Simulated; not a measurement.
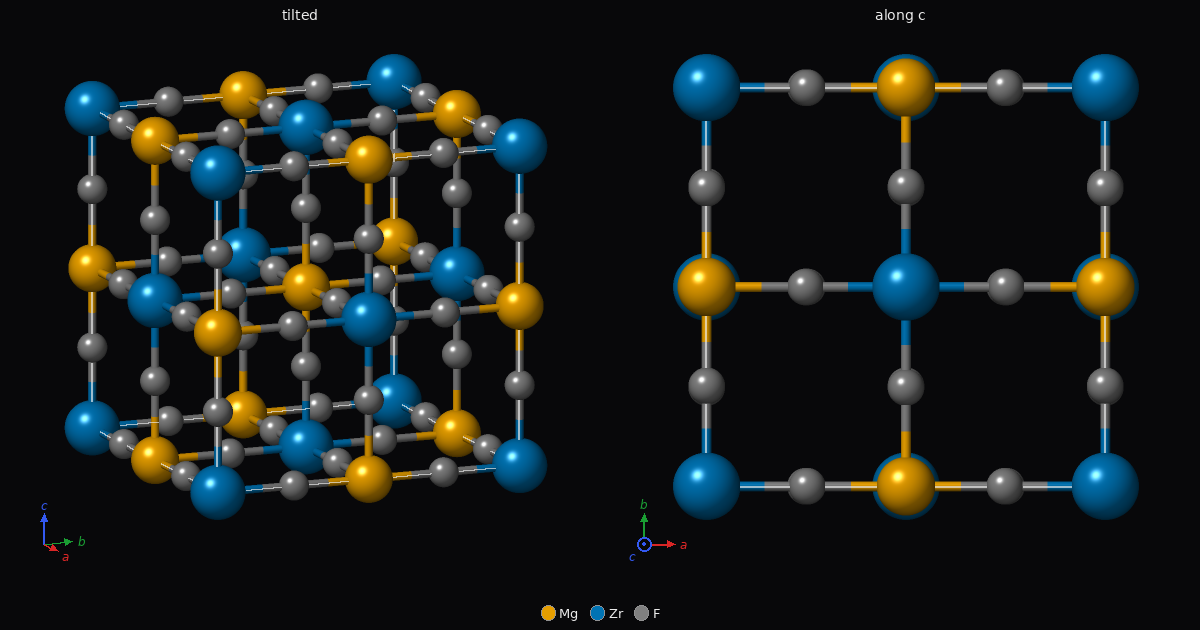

An orthographic ball-and-stick view of the structure, slightly off an axis and along the c axis. The wireframe shows the conventional unit cell.

MgZrF₆, space group Fm-3m (No. 225), a = 7.979 Å, b = 7.979 Å, c = 7.979 Å, α = 90.00°, β = 90.00°, γ = 90.00°. It goes back to a structure listed in the Materials Project. Earlier steps of the study, as a rule a relaxation of our own, may have changed the cell and positions, so they can lie some per cent off the listed ones. The program was used for an electronic-structure calculation on it.

This one geometry was computed with an electronic-structure code (DFT, plane waves, PAW) at five levels of theory: PBE with spin-orbit coupling, PBE0, r2SCAN, PBE and HSE06. It was relaxed beforehand with r2SCAN.

### Which level gives the highest pressure at this volume, and what does that say about its equilibrium volume?

Highest: PBE with spin-orbit coupling (2.6 GPa) and PBE (2.7 GPa), which points to the largest equilibrium volume. Lowest, with the smallest volume: PBE0 (-0.1 GPa), r2SCAN (0.0 GPa) and HSE06 (-0.1 GPa). Levels within 0.5 GPa of each other can't be told apart.

### How does the band gap change with the level of theory?

PBE with spin-orbit coupling: a gap of 6.88 eV, direct; PBE: a gap of 6.92 eV, direct; r2SCAN: a gap of 7.60 eV, direct; HSE06: a gap of 9.15 eV, direct; PBE0: a gap of 9.95 eV, direct.

### Collect the results in a table.

| level | cutoff (eV) | k-mesh of the run's cell | gap (eV) | pressure (GPa) |
| --- | --- | --- | --- | --- |
| PBE with spin-orbit coupling | 420 | 6×6×6 | 6.88 | 2.6 |
| PBE0 | 420 | 4×4×4 | 9.95 | -0.1 |
| r2SCAN | 500 | 6×6×6 | 7.60 | 0.0 |
| PBE | 420 | 6×6×6 | 6.92 | 2.7 |
| HSE06 | 420 | 4×4×4 | 9.15 | -0.1 |

Gaps are taken on the k-mesh, the band path or extra points of each run.

Cost: 5 timed runs behind this (inputs of 8 atoms) took 3.9 to 61 s of wall time each (median 18 s), on 4 threads of Arm Neoverse V1. For example: PBE band structure, 3.9 s; r2SCAN single point, 5.1 s; HSE06 single point, 60 s; PBE0 single point, 61 s. Launch command: `dft run input.yaml --threads 4 --pin off --max-ram 5529MiB --backend cpu --events-out ev --progress --plain --runs-dir out`. This isn't a like-for-like benchmark. The hosts were shared, so the times are rough. The program was a development build.
